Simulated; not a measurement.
# Energy of CuPt along an even scaling of the cell

System: CuPt (R-3m, 2 atoms in the cell).
Method: Kohn-Sham DFT of a periodic cell, r2SCAN, built-in PAW, no spin polarisation.

The 7 runs differ only in the geometry, by an even scaling of the cell at fixed fractional positions. The structure derives from a Materials Project entry.

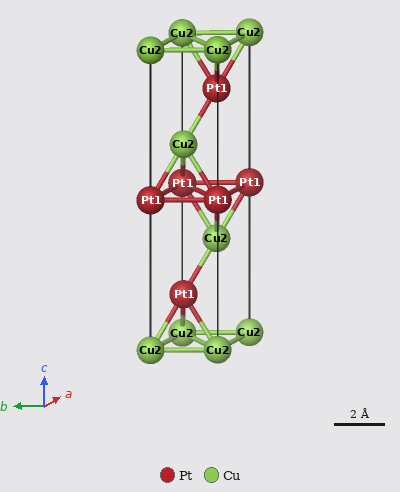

Figure 1. The structure of run 4 (ball-and-stick view of the cell 3 times as large as that of the calculation, set on its symmetry axes, seen at an oblique angle; atoms are numbered from 1 in the order of the input).

## Input of run 4
```yaml
crystal:
  lattice:
    - [1.3622969706, 0.7865225227, 4.24445499]
    - [-1.3622969706, 0.7865225227, 4.24445499]
    - [0.0, -1.5730450454, 4.24445499]
  atoms:
    - { symbol: Pt, position: [0.5, 0.5, 0.5] }
    - { symbol: Cu, position: [0.0, 0.0, 0.0] }
hamiltonian:
  xc: r2scan
  pseudopotentials: { kind: paw }
kpoints:
  mp_grid: { grid: [11, 11, 11] }
scf:
  occupations: { method: fermi_dirac, width: 0.05 }
output:
  forces: true
  stress: true
  eigenvalues: true
```

Command:
```bash
dft run input.yaml --threads 2 --pin off --max-ram 5632MiB --backend cpu --events-out ev --progress --plain --runs-dir out
```

Run 6 differs from it as follows:
```diff
-    - [1.3622969706, 0.7865225227, 4.24445499]
-    - [-1.3622969706, 0.7865225227, 4.24445499]
-    - [0.0, -1.5730450454, 4.24445499]
+    - [1.3802239866, 0.7968726902, 4.3003094872]
+    - [-1.3802239866, 0.7968726902, 4.3003094872]
+    - [0.0, -1.5937453804, 4.3003094872]
```

## Results, with one run withheld

```tsv
run	volume per atom (Å³)	free energy per atom, from the lowest run given (meV)	pressure (GPa)
1	12.825	35.55	15.28
2	13.098	14.64	9.39
3	13.371	3.16	4.20
4	13.644	0.00	−0.39
5	13.916	4.20	−4.44
6	14.189	?	?
7	14.462	31.24	−11.15
```

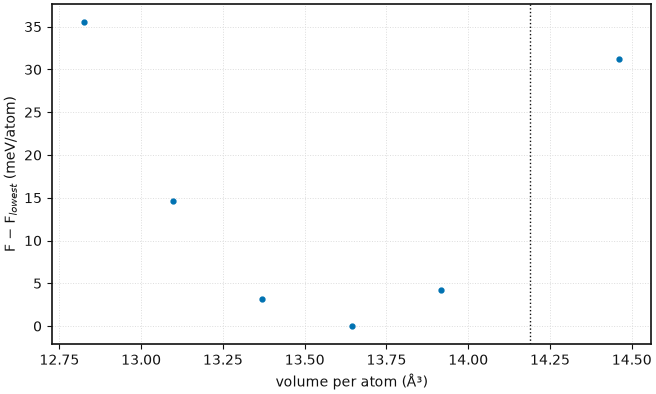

Figure 2. Free energy per atom of the runs given; the dotted line marks run 6.

Fit the runs given and predict run 6.

A cubic polynomial in V^(−2/3) (the Birch–Murnaghan form), fitted to the 6 runs given, misses them by at most 0.01 meV per atom. With x = V^(−2/3) − 0.17607 Å⁻², it reads F = 0.33181 + 975.81 x + 6.8134e+05 x² + 2.4077e+06 x³ (meV per atom). At run 6 it gives 14.86 meV per atom, and the run itself gives 14.87. The slope of the fit gives a pressure −dF/dV of −8.01 GPa there, and the run prints −8.01 GPa. The fit has its minimum at 13.619 Å³ per atom, where V d²F/dV² gives 217 GPa. Cell shape and fractional positions are held, so this is the stiffness under even scaling; the relaxed bulk modulus wasn't computed.

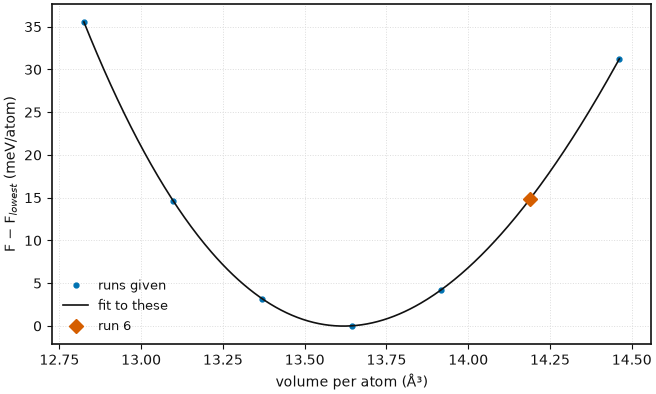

Figure 3. The fit and the withheld run.

## Output, shortened to warnings, some set-up lines, iterations and results (run 6)
```
Basis set: ecut = 500 eV, 687 PW (Γ), FFT grids on a1−a3, a2−a3, a3, exchange–correlation on 96×96×144 points (64 copies of the dense FFT grid, shifted against one another)
Symmetry: 12 space group operations
k-points: 146 of 1331
Initial density: superposition of atomic densities (neutral atoms: chi_scale 0, normalization atom), corrected by the library's trained network
[...]
SCF iter   1: F=—  HF=-19168.398042 eV  |F-HF|=—  |Δ(HF+E_count)|=         —  Δρ=3.43e-2  dr2=1.93e-1  dr2_τ=1.15e-2  ethr=1.77e-3  ⟨swp⟩=5.7  Hψ=13251  notcnv=0
SCF iter   2: F=—  HF=-19168.391046 eV  |F-HF|=—  |Δ(HF+E_count)|=   7.00e-3  Δρ=1.80e-2  dr2=6.65e-2  dr2_τ=2.39e-3  ethr=5.22e-4  ⟨swp⟩=2.0  Hψ=6249  notcnv=0  defer=28
SCF iter   3: F=—  HF=-19168.375424 eV  |F-HF|=—  |Δ(HF+E_count)|=   1.56e-2  Δρ=1.09e-2  dr2=2.15e-2  dr2_τ=8.55e-4  ethr=1.80e-4  ⟨swp⟩=2.1  Hψ=5273  notcnv=0  defer=28
SCF iter   4: F=—  HF=-19168.372687 eV  |F-HF|=—  |Δ(HF+E_count)|=   2.74e-3  Δρ=3.73e-3  dr2=2.80e-3  dr2_τ=5.87e-5  ethr=5.80e-5  ⟨swp⟩=1.6  Hψ=4649  notcnv=0  defer=27
SCF iter   5: F=—  HF=-19168.372443 eV  |F-HF|=—  |Δ(HF+E_count)|=   2.44e-4  Δρ=1.15e-3  dr2=2.77e-4  dr2_τ=5.37e-6  ethr=7.58e-6  ⟨swp⟩=2.1  Hψ=4188  notcnv=0  defer=27
SCF iter   6: F=—  HF=-19168.372628 eV  |F-HF|=—  |Δ(HF+E_count)|=   1.85e-4  Δρ=2.84e-4  dr2=2.19e-5  dr2_τ=1.42e-6  ethr=7.48e-7  ⟨swp⟩=2.0  Hψ=4802  notcnv=0  defer=27
SCF iter   7: F=—  HF=-19168.372643 eV  |F-HF|=—  |Δ(HF+E_count)|=   1.47e-5  Δρ=9.87e-5  dr2=3.47e-6  dr2_τ=9.37e-8  ethr=5.91e-8  ⟨swp⟩=2.0  Hψ=5090  notcnv=0  defer=27
SCF iter   8: F=—  HF=-19168.372646 eV  |F-HF|=—  |Δ(HF+E_count)|=   3.38e-6  Δρ=2.41e-5  dr2=1.68e-7  dr2_τ=4.48e-9  ethr=9.37e-9  ⟨swp⟩=2.0  Hψ=4927  notcnv=0  defer=27
SCF iter   9: F=-19168.372647 eV  HF=-19168.372647 eV  |F-HF|=5.95e-9  |Δ(HF+E_count)|=   1.90e-7  Δρ=5.72e-6  dr2=8.78e-9  dr2_τ=3.26e-10  ethr=2.70e-10  ⟨swp⟩=5.6  Hψ=13911 …
SCF 1 converged in 9 iterations: F = -19168.372647 eV  dr2 = 8.78e-9
SCF converged after 9 iterations
Free energy (F): -19168.372647 eV
Harris-Foulkes:  -19168.372647 eV  (|F-HF|=5.95e-9)
Internal energy: -19168.363911 eV  (E = F + TS)
E sigma→0 (E₀):  -19168.368279 eV
Entropy (-TS):   -0.008736 eV (-4.368 meV/atom)
Fermi energy:    18.616915 eV
--- Per-component energies (eV) ---
  E_band       = -555.424477
  E_kinetic    = 936.742526
  E_local      = -5796.289589  (includes V_loc(G=0)·N_el)
  E_nonlocal   = 602.013992
  E_hartree    = 2464.755154
  E_xc         = -332.973946
  E_vxc        = -460.624204  (∫ρ·V_xc dr)
  E_paw        = -11162.382270  (= ΣΔE_a)
  E_vpaw       = -797.125755  (= ΣTr[D̂ρ^β])
  E_aug_tail   = 0.000307  (compensation charges beyond the density's cutoff)
  E_vtau       = 30.346638  (kinetic-family band-sum trace: ∫τ·v_τ [+ j·A + Jᵃ·Aᵃ] dr)
  E_ewald      = -5879.697482
  E_core_change = -0.532602  (= ΣΔE_core)
  E_smearing   = -0.008736  (= −TS)
  E_closure    = 0.000000  (closes the sum)
  Σ components = -19168.372647   (vs F -19168.372647, Δ=0.00e0)
--- Forces (eV/Å), atoms counted from 1 ---
  atom   1  Pt    -0.00000000    -0.00000000    -0.00000000
  atom   2  Cu     0.00000000     0.00000000    -0.00000000
  max |Σ_I F_I| component: 3.79e-29 eV/Å
--- Stress (GPa, compression-positive) ---
       -7.951666       0.000000       0.000000
        0.000000      -7.951666       0.000000
        0.000000       0.000000      -8.132954
  P = ⅓ Tr σ = -8.0121 GPa (-80.121 kbar)
```

Notes: Spin–orbit coupling is left out, which matters for Pt.
